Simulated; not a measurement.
Bi₄Te₃

Space group R-3m; not relaxed (largest force 0.4 eV/Å).

Input

```
crystal:
  lattice:
    - [-2.2255, 3.8546790723, 0.0]
    - [-4.451, 0.0, 0.0]
    - [-2.2255, 1.2848930241, 13.9626666667]
  atoms:
    - { symbol: Bi, position: [0.282833333, 0.282833333, 0.1515] }
    - { symbol: Bi, position: [0.717166667, 0.717166667, 0.8485] }
    - { symbol: Bi, position: [0.854, 0.854, 0.438] }
    - { symbol: Bi, position: [0.146, 0.146, 0.562] }
    - { symbol: Te, position: [0.0, 0.0, 0.0] }
    - { symbol: Te, position: [0.573966667, 0.573966667, 0.2781] }
    - { symbol: Te, position: [0.426033333, 0.426033333, 0.7219] }
basis:
  ecutwfc: 420
  fft_grid_basis: typed
kpoints:
  mp_grid: { grid: [9, 9, 8] }
hamiltonian:
  xc: pbe
  pseudopotentials: { kind: paw }
scf:
  occupations: { method: gaussian, width: 0.05 }
output:
  forces: true
  stress: true
  eigenvalues: true
  bader: true
  write_density: true
  volumetric_format: npy
  elf: true
```

Run with:

```sh
dft run input.yaml --threads 2 --pin off --max-ram 4096MiB --backend cpu --events-out ev --progress --plain --runs-dir out
```

The picture shows the conventional cell (a = 4.45 Å, b = 4.45 Å, c = 41.89 Å, α = 90.00°, β = 90.00°, γ = 120.00°).

Computed with DFT PBE, scalar-relativistic, plane waves, PAW.

> What will a map of ρ − Σ ρ(atoms) show?

Bi–Bi (3.10 Å): Δρ is +0.06 e/Å³ at the midpoint. Bi–Te (3.12 Å): Δρ is +0.05 e/Å³ at the midpoint. Over the whole cell, outside the masked cores, the largest gain, 0.06 e/Å³, lies 1.5 Å from a bismuth nucleus, and the largest loss lies at the edge of the masked core of Bi. The rearranged charge, half the integral of |Δρ|, is about 0.14 e an atom. Bader charges: Bi +0.09 to +0.63 and Te −0.58 to −0.43 e.

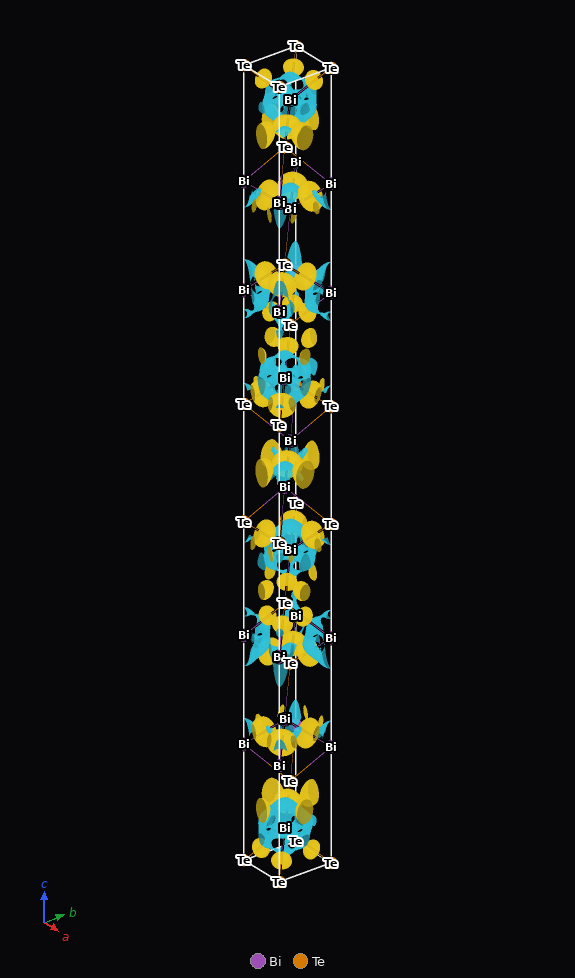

Computed deformation density: yellow surfaces at +0.02 and cyan ones at −0.02 e/Å³, in the conventional cell seen slightly off an axis (the regions close to the nuclei are left out).

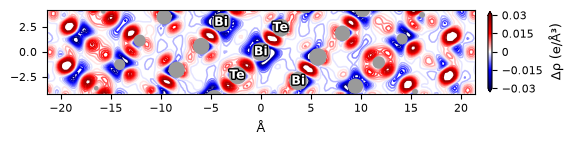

Computed deformation density: a map on the (111) plane of the conventional cell, with grey discs over the atomic cores.

Cores are masked to 0.9 Å (Bi) and 0.9 Å (Te).

Core electrons are frozen (PAW), so the fields are smoothed inside the atomic spheres.

Timing: the run behind this (7 atoms in its input) took 3.1 min of wall time on 2 threads of Arm Neoverse N1, with a peak memory of 1.8 GiB. The host was shared, and the program was a development build.
